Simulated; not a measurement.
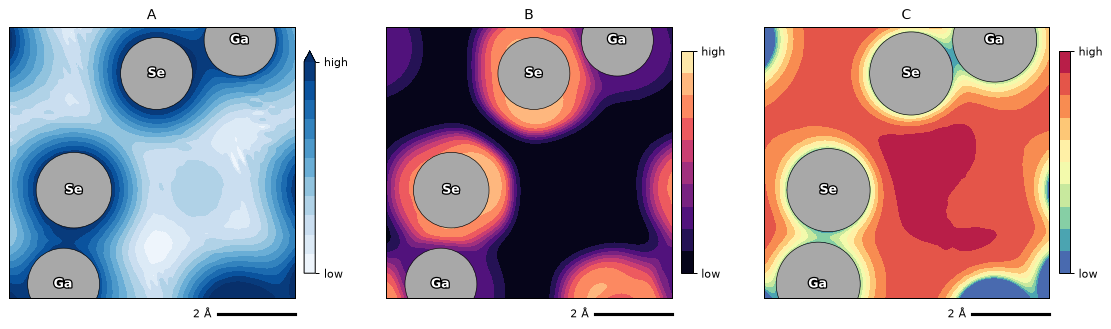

Ga$_{2}$Se$_{3}$: 3 fields on the (010) plane of the conventional cell, with unlabelled colour scales. Grey discs cover the atomic cores.

Space group Cc; a cell that goes back to a database of computed crystals (as listed there, or changed since), not necessarily the ambient phase; started from the database structure prototype, which need not be the ambient phase; computed pressure about −2 GPa in this cell.

Theory: DFT, LDA, plane waves, PAW.

### Match the panels to the quantities (electron localisation function, electrostatic potential energy of an electron and valence pseudo-density).

Panel A: valence pseudo-density. Panel B: electron localisation function. Panel C: electrostatic potential energy of an electron (low next to the atoms, rising into the space between them). From the grid: Ga–Se (2.34 Å): ρ at the midpoint is about 0.6 e/Å³; the ELF is about 0.70 at the midpoint. Ga–Se (2.46 Å): the density is about 0.49 e/Å³ at the midpoint; the ELF is about 0.70 at the midpoint.

Cost: the LDA single point behind this (10 atoms in its input) needed 29 s of wall time on 2 threads of AMD EPYC 7R13 (Zen 3), with a peak memory of 0.73 GiB. The command was `dft run input.yaml --threads 2 --pin off --max-ram 29491MiB --backend cpu --events-out ev --progress --plain --runs-dir out`. The host was shared, and the program was a development build.
